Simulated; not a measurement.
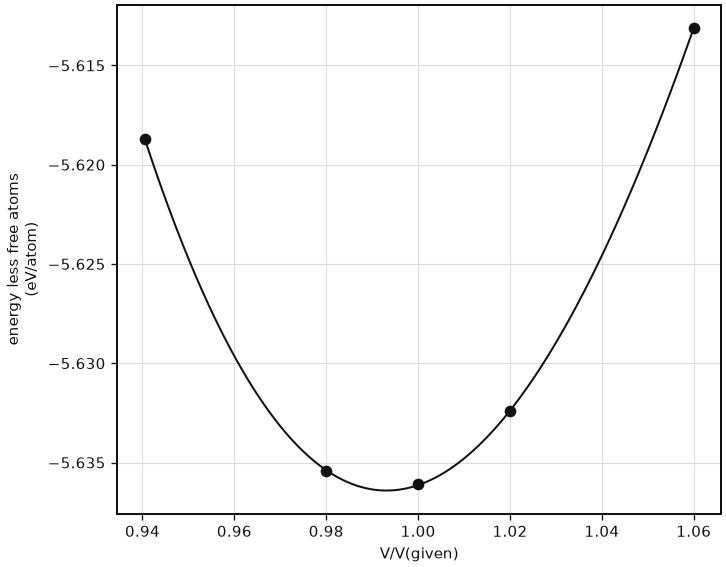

The plot gives the computed energy less free atoms against V/V(given) for TiAl, space group P4/mmm (No. 123).

Starting cell:
```
Ti Al
1.0
     2.83730    0.00000    0.00000
     0.00000    2.83730    0.00000
     0.00000    0.00000    4.05910
Ti Al
1 1
Direct
  0.00000 0.00000 0.00000
  0.50000 0.50000 0.50000
```

Method: periodic Kohn-Sham DFT of a crystal at fixed atoms, scaled to the stated factor times the given cell; pressure positive in compression, energy less spherical unpolarised free atoms. Level: PBE.

method all-electron LAPW; relativity scalar; k mesh 12×12×8; occupations Fermi–Dirac; smearing width 0.05 eV; basis error target 1 (meV/atom); nucleus Gaussian.

V(given) is 16.34 Å³/atom.

From this curve and the settings, what does the calculation give for the pressure at the same points?

The pressure falls from 6.9 GPa at V/V(given) 0.941 to −6.5 GPa at 1.060, and changes sign near 0.993.

```csv
V/V(given),pressure (GPa)
0.941,6.9
0.980,1.6
1.000,-0.8
1.020,-2.9
1.060,-6.5
```

Limits of the calculation: the atomic fractions, and in a volume scan the shape, are frozen while scaling, which makes layered, chain and framework solids too stiff.

Time and hardware: 5 timed runs behind this (inputs of 2 atoms) took 13 to 16 s of wall time each (median 13 s), on one thread (processor not recorded). The program was a development build.
